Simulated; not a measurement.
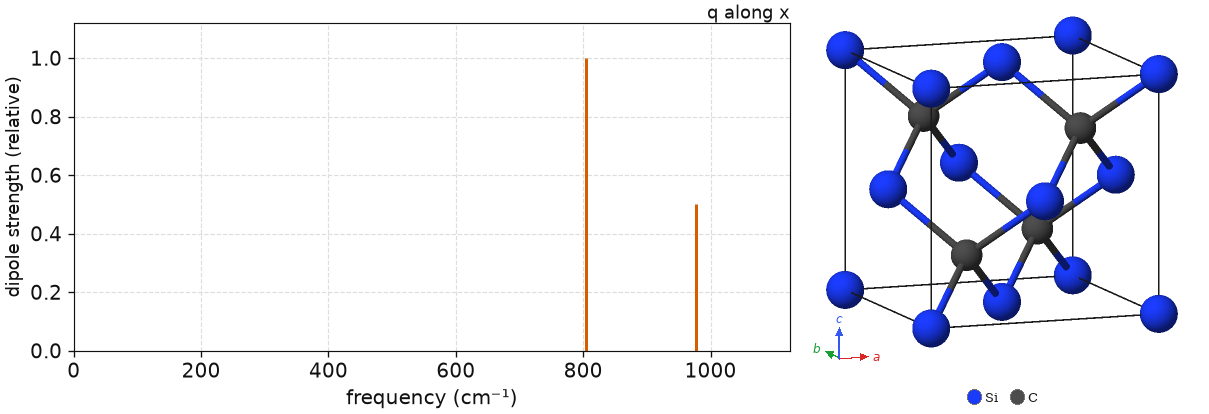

Caption: Polar optical modes, transverse and longitudinal, approaching the zone centre along x for SiC, space group F-43m (No. 216). The spectrum is scaled to its strongest line. The conventional cell is drawn beside the plot.

The transverse (TO, twofold) lines lie at 804.8 and the longitudinal (LO) ones at 977.5 cm⁻¹, the same along x, y and z by the cubic symmetry.

Computed with an electronic-structure code: optical phonons of an insulator on the approach to the zone centre along x, y and z with the field of polar modes, imaginary frequencies are negative; plane waves with PAW datasets. Level: PBEsol, no spin polarisation.

```json
{"setting": "wave cutoff", "value": "420 eV"}
{"setting": "k mesh", "value": "12×12×12"}
{"setting": "occupations", "value": "fixed"}
{"setting": "volume relative to the relaxed cell", "value": "0.98"}
```

The given structure:
```
CELL_PARAMETERS angstrom
0.00000 2.16379 2.16379
2.16379 0.00000 2.16379
2.16379 2.16379 0.00000
ATOMIC_POSITIONS crystal
Si 0.00000 0.00000 0.00000
C 0.75000 0.75000 0.75000
```

Run time: the PBEsol phonon run behind this took 27 s on one thread of AMD EPYC 7R43 (Zen 3), with a peak memory of 0.58 GiB. Command: `dft run input.yaml --threads 1 --pin off --max-ram 3072MiB --backend cpu --events-out ev --progress --plain --runs-dir out`. The host was shared, and the program was a development build.
